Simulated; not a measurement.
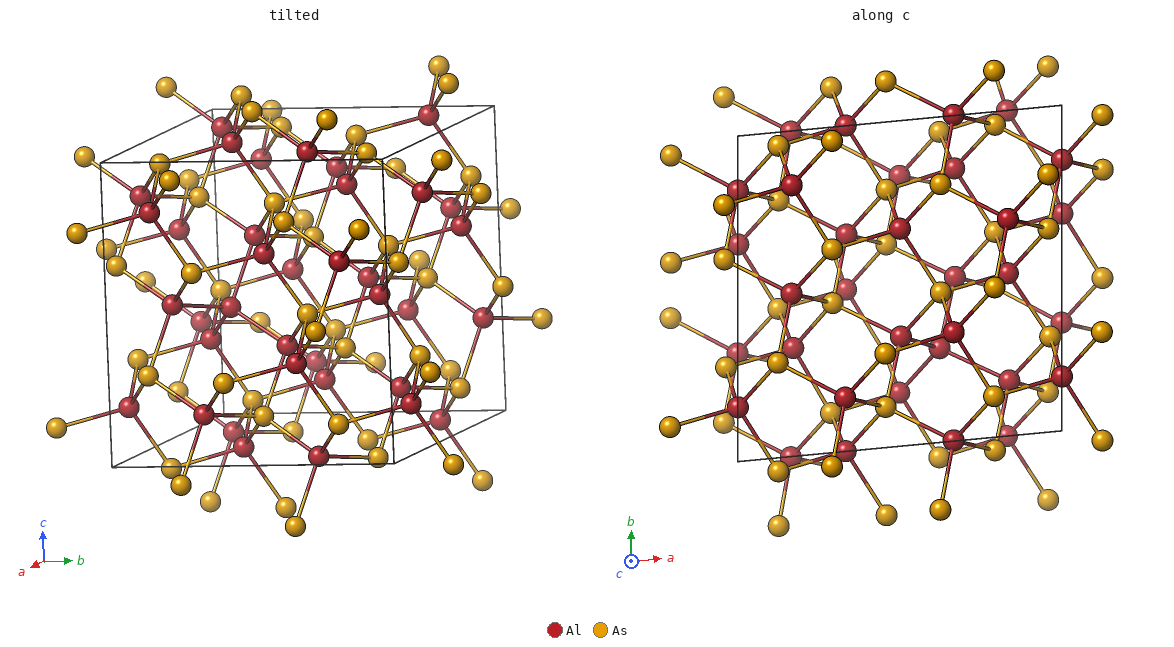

View slightly off an axis and along the c axis, drawn as a ball-and-stick model. The simulation cell is outlined; an atom on or near a face, edge or corner is repeated at each equivalent position. Some atoms of the next cells are drawn as well. Cell: a = 10.462 Å, b = 10.462 Å, c = 10.462 Å, α = 84.00°, β = 84.00°, γ = 84.00°.

What structure is drawn here?

The formula is Al25As23. The atoms follow space group R3 (No. 146); the Bravais lattice is rhombohedral (trigonal R). The cell comprises 1 formula unit: 25 Al, 23 As. Counting atoms within bonding range gives coordination numbers of Al 4 and As 4.

Provenance: a structure listed in the Materials Project, repeated into a supercell with a point defect put in. The atoms were relaxed in a fixed cell with the program, DFT PBE, scalar-relativistic, plane waves, PAW.

A run of the PBE relaxation behind this (48 atoms in its input) took 5.3 min on 4 threads of Arm Neoverse V1, with a peak memory of 4.7 GiB. The host was shared, and the program was a development build.
